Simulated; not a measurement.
System: Ga$_{16}$TeAs$_{15}$ (cell charge +1, with a compensating background) (cell with a defect).

The calculation's input:

```
crystal:
  lattice:
    - [-5.603381592, 5.603381592, -5.603381592]
    - [5.603381592, -5.603381592, -5.603381592]
    - [-5.603381592, -5.603381592, 5.603381592]
  atoms:
    - { symbol: Ga, position: [0.2288082423, 0.7298002396, -0.0222100281] }
    - { symbol: Ga, position: [0.0001649578, 0.748487281, 0.2498565692] }
    - { symbol: Ga, position: [0.7514283303, 0.7526725127, 0.5015703198] }
    - { symbol: Ga, position: [0.499660354, 0.5007979066, -0.0018363386] }
    - { symbol: Ga, position: [0.4997782374, 0.7485302908, 0.7502621322] }
    - { symbol: Ga, position: [0.2473767178, 0.5006409809, 0.2497442234] }
    - { symbol: Ga, position: [-0.0008395157, 0.4998905286, 0.4977134808] }
    - { symbol: Ga, position: [0.7514336687, 0.2522067827, 0.0020833618] }
    - { symbol: Ga, position: [0.747054205, 0.4998562297, 0.7493253782] }
    - { symbol: Ga, position: [0.5049679082, 0.2736702728, 0.2513144463] }
    - { symbol: Ga, position: [0.2519556084, 0.2523342004, 0.5017235368] }
    - { symbol: Ga, position: [6.52688e-05, 0.0003543713, -0.0019036606] }
    - { symbol: Ga, position: [-0.0005919434, 0.2481139573, 0.7494902682] }
    - { symbol: Ga, position: [0.7659869134, 0.0005931005, 0.2461407054] }
    - { symbol: Ga, position: [0.4986034131, 0.0011450974, 0.522591537] }
    - { symbol: Ga, position: [0.2474341939, 0.0002586048, 0.7501604157] }
    - { symbol: Te, position: [0.4955370501, 0.00014704, 0.250176327] }
    - { symbol: As, position: [0.2459835311, 1.0004478518, 0.500559958] }
    - { symbol: As, position: [0.9994415433, 1.0003033437, 0.7498755681] }
    - { symbol: As, position: [0.7504561483, 0.746872972, 0.2498226304] }
    - { symbol: As, position: [0.7503447827, 1.0004057709, 0.9962554342] }
    - { symbol: As, position: [0.4994577476, 0.7465225122, 0.5003392861] }
    - { symbol: As, position: [0.2490219184, 0.7497219202, 0.7453935579] }
    - { symbol: As, position: [-0.0006070313, 0.5002758709, 0.2499345249] }
    - { symbol: As, position: [0.9951877488, 0.7495557854, 0.9990522129] }
    - { symbol: As, position: [0.753243009, 0.5047685769, 0.5035491269] }
    - { symbol: As, position: [0.4995357886, 0.5004066883, 0.7499932927] }
    - { symbol: As, position: [0.2461138016, 0.2510736882, 0.2498630469] }
    - { symbol: As, position: [0.248969996, 0.4961542359, -0.0007152862] }
    - { symbol: As, position: [1.0039074748, 0.2538736667, 0.5034252603] }
    - { symbol: As, position: [0.7535147599, 0.2541784859, 0.7542966466] }
    - { symbol: As, position: [0.4994784785, 0.2508752434, -0.003998214] }
  host:
    lattice:
      - [0.0, 2.801690796, 2.801690796]
      - [2.801690796, 0.0, 2.801690796]
      - [2.801690796, 2.801690796, 0.0]
    atoms:
      - { symbol: Ga, position: [0.0, 0.0, 0.0] }
      - { symbol: As, position: [0.75, 0.75, 0.75] }
total_charge: 1
basis:
  ecutwfc: 420
  xc_grid: 2
kpoints:
  mp_grid: { grid: [3, 3, 3], shift: [0.0, 0.0, 0.0] }
hamiltonian:
  xc: lda
scf:
  occupations: { method: gaussian, width: 0.02 }
output:
  forces: true
  stress: false
  eigenvalues: true
  charged_corrections:
    defect_position: [0.5, 0.0, 0.25]
    epsilon: [[15.8256, 0.0, 0.0], [0.0, 15.8256, 0.0], [0.0, 0.0, 15.8256]]
  write_density: true
  write_potential: true
  elf: true
  volumetric_format: npy
relax:
  adjacent_minimum: "off"
  f_tol: 0.025
  max_steps: 45
```

Run with:

```sh
dft run input.yaml --threads 4 --pin off --max-ram 8192MiB --backend cpu --events-out ev --progress --plain --runs-dir out
```

The fields are those of the relaxed geometry.

These are results of an electronic-structure code, DFT LDA, scalar-relativistic, plane waves, PAW, not measurements.

> What will maps of the valence pseudo-density and electron localisation function show?

Ga–As (2.40 Å): the density is about 0.51 e/Å³ at the midpoint; the ELF peaks at about 0.75 between the atoms; localised, covalent bonding.
Ga–Te (2.64 Å): ρ at the midpoint is about 0.44 e/Å³, with its minimum of 0.39 e/Å³ about 1.1 Å from Ga; the ELF peaks at about 0.75 between the atoms.

> Does the calculation make it a metal, or give it a gap?

It is gapped, with a Kohn–Sham gap of 0.55 eV on the k-point mesh (the band edges may lie off the mesh, which would make the gap smaller).

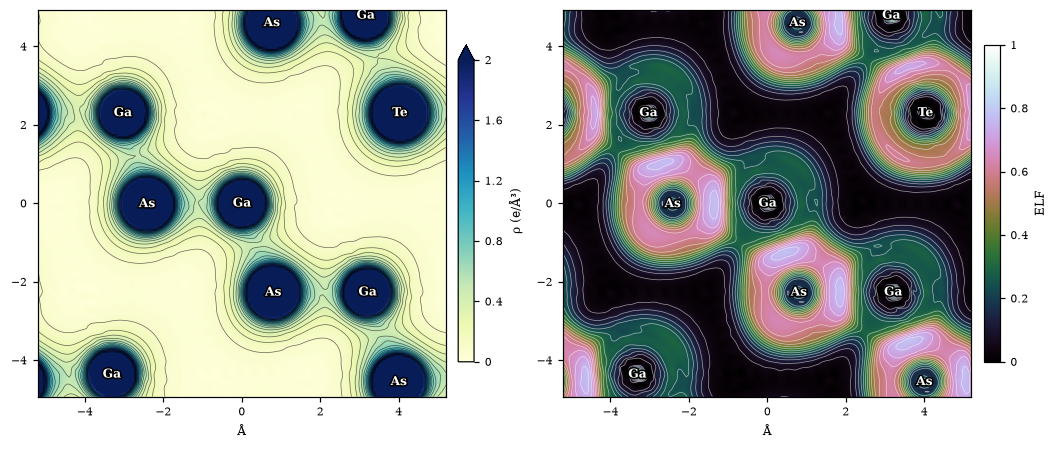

Computed valence pseudo-density and electron localisation function on the (001) plane of the calculation cell, in this order. 

In a PAW calculation such maps are meaningful between the atoms, not at the nuclei.

The LDA relaxation behind this (32 atoms in its input) took 8.7 min on 4 threads of Intel Xeon at 2.7 GHz, with a peak memory of 4.6 GiB. The machine was shared, and the program was a development build.
